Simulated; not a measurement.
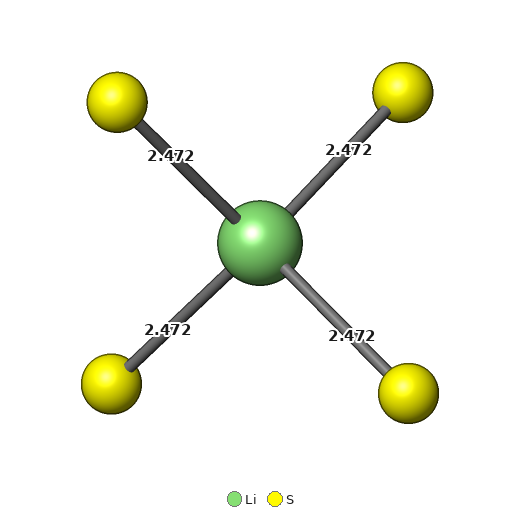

The surroundings of site Li1 (at 0.250, 0.750, 0.750) in Li₂S (Fm-3m), with bond lengths in Å.

The cell is taken from a calculation's input that goes back to an entry of the Crystallography Open Database (an earlier step may have relaxed or displaced it).

```
CELL_PARAMETERS angstrom
5.70800 0.00000 0.00000
0.00000 5.70800 0.00000
0.00000 0.00000 5.70800
ATOMIC_POSITIONS crystal
Li 0.25000 0.75000 0.75000
Li 0.25000 0.25000 0.75000
S 0.00000 0.00000 0.00000
Li 0.25000 0.25000 0.25000
Li 0.25000 0.75000 0.25000
S 0.00000 0.50000 0.50000
Li 0.75000 0.75000 0.25000
Li 0.75000 0.25000 0.25000
S 0.50000 0.00000 0.50000
Li 0.75000 0.25000 0.75000
Li 0.75000 0.75000 0.75000
S 0.50000 0.50000 0.00000
```

Bond valence s = exp((R0 − d)/b), R0 fitted to published crystal structures with b = 0.37 Å; R0 in Å: Li+–S 1.950.

> Calculate the bond-valence sum of Li1 from the bonds drawn.

4 × 0.244 = 0.98 v.u., against a formal valence of 1: a close match.

> And over the whole structure?

```csv
site,"x, y, z",formal valence,bond-valence sum,difference
Li1,"0.250, 0.750, 0.750",+1,0.98,-0.02
S1,"0.000, 0.000, 0.000",−2,1.97,-0.03
```

These sums include all anions within 5 Å. The global instability index (root mean square of the differences over all atoms) is 0.02 v.u.: little strain. The cell was not relaxed for this table, and a volume that is off by a few per cent shifts all sums together.

Run time: the PBEsol single point behind this (3 atoms in its input) took 0.62 s of wall time on one thread (processor not recorded). The program was a development build.
